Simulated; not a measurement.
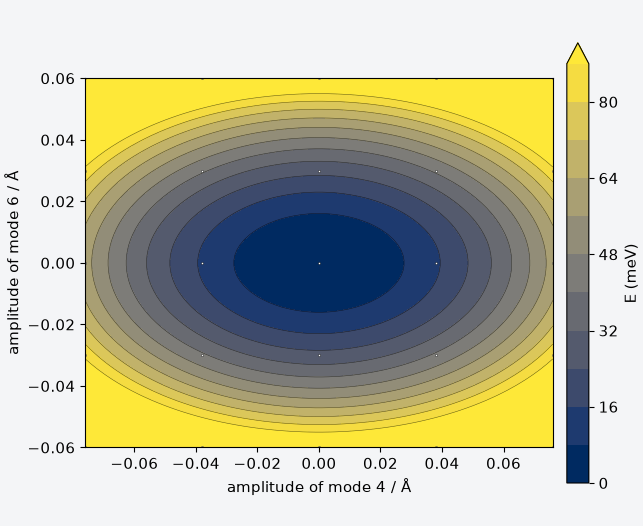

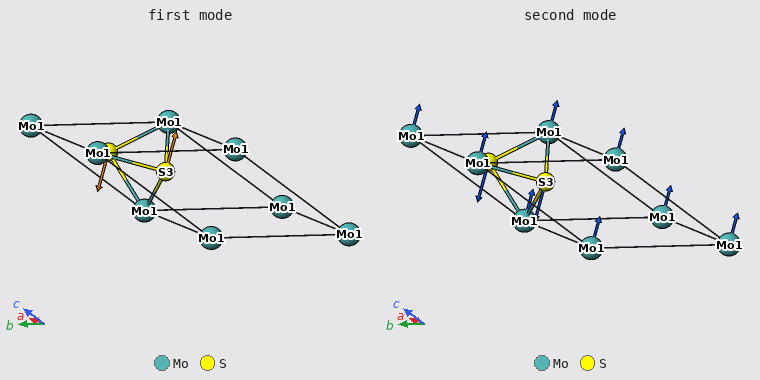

Energy landscape of MoS2 (R3m, No. 160; 3 atoms in the cell). 
- The energy is mapped over two normal modes frozen in (zone-centre modes of the 3-atom cell of this scan).
- The first coordinate is: amplitude of mode 4 (297 cm⁻¹), largest displacement; the second: amplitude of mode 6 (390 cm⁻¹), largest displacement.
- Nothing is relaxed (the cell and all other modes fixed).
- The grid has 5 × 5 points; 13 points were computed and 12 follow by symmetry.
- Points are written as (first, second).
- Energies: meV per cell, counted from the lowest grid point.
- All numbers below come from DFT PBEsol+D3(BJ), scalar-relativistic, plane waves, PAW. Settings: cutoff 420 eV, k-mesh 12×12×12, gaussian smearing 0.05 eV, no spin polarisation.

Drawn: filled contours, dots at the grid points, one colour for all values above the top of the scale. Between grid points the surface is interpolated. The second picture is the structure at the lowest point

**Describe this landscape.**

The lowest grid point is at (0.000 Å, 0.00 Å). No other kind of well shows on this grid. The highest grid point, (−0.076 Å, −0.06 Å), lies 165 meV above the lowest. The gap on the k-mesh is 0.5 eV at the lowest point and runs from 0.4 to 0.5 eV over the map.

Each point was launched as `dft run input.yaml --threads 1 --pin off --max-ram 2048MiB --backend cpu --events-out ev --progress --plain --runs-dir out`. Time for the 13 points that were run: 27 min on 1 thread of Arm Neoverse N1 (shared host).

PAW datasets: the set soft_1.
